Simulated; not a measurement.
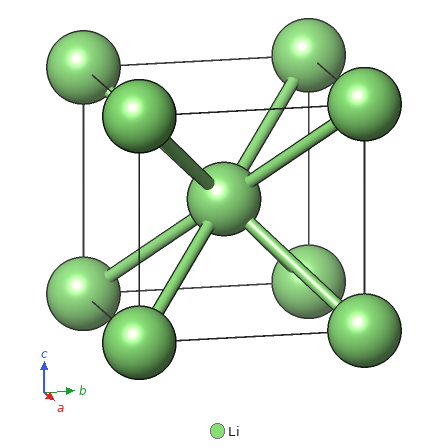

System: Li, space group Im-3m (No. 229). The picture shows the conventional cell.

The given structure:
```xyz
1
Lattice="-1.7158 1.7158 1.7158 1.7158 -1.7158 1.7158 1.7158 1.7158 -1.7158" Properties=species:S:1:pos:R:3 pbc="T T T"
Li    0.0000    0.0000    0.0000
```

Calculation: third-order Birch-Murnaghan fit to density functional energies at scaled volumes of the given relaxed cell, shape and atoms relaxed at each volume (as far as symmetry leaves them free); energies count from the fitted minimum; plane waves with PAW datasets, Γ-centred k mesh. Level: PBE, no spin polarisation.

| setting | value |
| --- | --- |
| wave cutoff | 420 eV |
| k mesh | 16×16×16 |
| occupations | Gaussian |
| smearing width | 0.1 eV |

Predict the energy above the minimum against volume. The volume takes the values 17.781, 18.387, 18.993, 19.599, 20.205, 20.811, 21.418, 22.226 Å³/atom.

A third-order Birch–Murnaghan fit gives V0 = 20.27 Å³/atom, B0 = 13.9 GPa and B′ = 3.4. The energy above the minimum is 16.0 meV/atom at volume 17.781 Å³/atom and 7.2 meV/atom at 22.226 Å³/atom; the lowest computed point is at volume 20.205 Å³/atom (0.0 meV/atom), and no other minimum shows. The solid is metallic at every point.

| volume (Å³/atom) | energy above the minimum (meV/atom) |
| --- | --- |
| 17.781 | 16.0 |
| 18.387 | 8.7 |
| 18.993 | 3.8 |
| 19.599 | 1.0 |
| 20.205 | 0.0 |
| 20.811 | 0.6 |
| 21.418 | 2.6 |
| 22.226 | 7.2 |

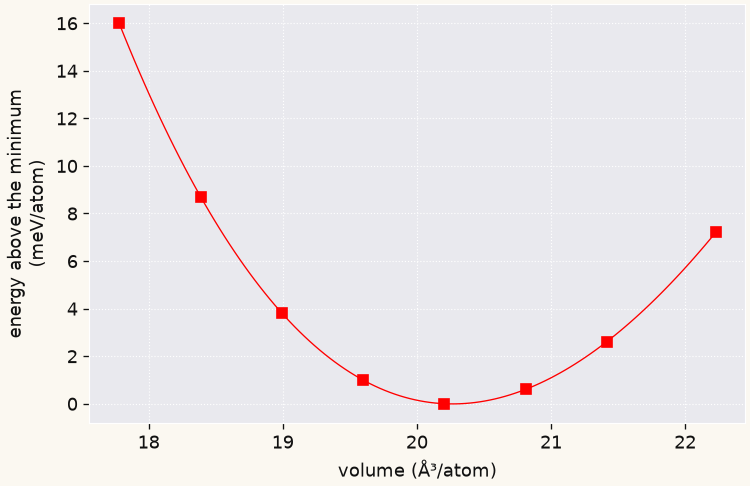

Wall-clock times, where recorded: PBE cell relaxation, 0.67 s on 4 threads; PBE single point (7 runs), 0.79 to 4 s each on one thread. They ran on various AMD EPYC, Arm Neoverse and Intel Xeon processors. Launch command of the longest: `dft run input.yaml --threads 1 --pin off --max-ram 2560MiB --backend cpu --events-out ev --progress --plain --runs-dir out`. The times give a sense of scale, and aren't a controlled comparison. The hosts were shared with other jobs. The program was a development build.
